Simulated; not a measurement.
Read the following structure.

```xyz
6
Lattice="3.7149 0.0000 0.0000 0.0000 3.7149 0.0000 0.0000 0.0000 8.3594" Properties=species:S:1:pos:R:3 pbc="T T T"
Zr    0.0000    1.8575    2.1908
Zr    1.8575    0.0000    6.1686
Ge    0.0000    0.0000    0.0000
Ge    1.8575    1.8575    0.0000
Se    0.0000    1.8575    5.1923
Se    1.8575    0.0000    3.1671
```

Q: Work out the structure from the coordinates.

A: The stoichiometry is ZrGeSe. Space group: P4/nmm (No. 129). Lattice: primitive tetragonal. The arrangement is known as PbFCl type. Cell content 2 Zr, 2 Ge, 2 Se; Z = 2. Zr is linked to five Se and four Ge (2.80 to 3.00 Å to Se, 2.87 Å to Ge). The coordination shell of Ge holds four Zr and four Ge (2.87 Å to Zr, 2.63 Å to Ge). Se is coordinated by five Zr at 2.80 to 3.00 Å. Some metal-metal contacts may not be counted. The bonds build a three-dimensional framework.

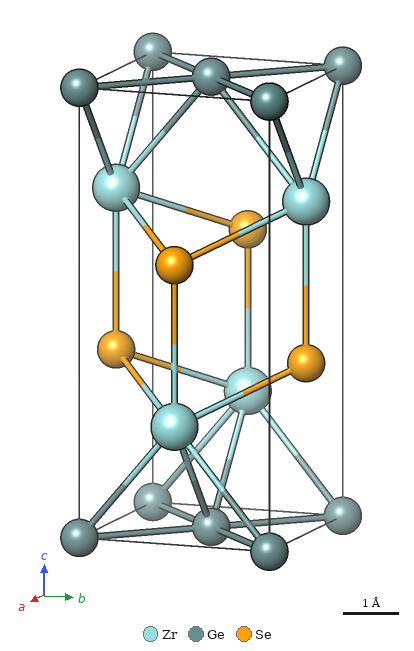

Ball-and-stick representation of a periodic structure, projected slightly off an axis. The conventional unit cell is drawn as a box.

Origin of the cell: a structure based on an entry of the Crystallography Open Database. It was relaxed at fixed volume with DFT PBEsol, scalar-relativistic, plane waves, PAW.

A run of the PBEsol fixed-volume relaxation behind this (6 atoms in its input) took 64 s on 2 threads of Arm Neoverse V2, with a peak memory of 0.68 GiB. The command was `dft run input.yaml --threads 2 --pin off --max-ram 5120MiB --backend cpu --events-out ev --progress --plain --runs-dir out`. The host was shared with other jobs. The program was a development build.
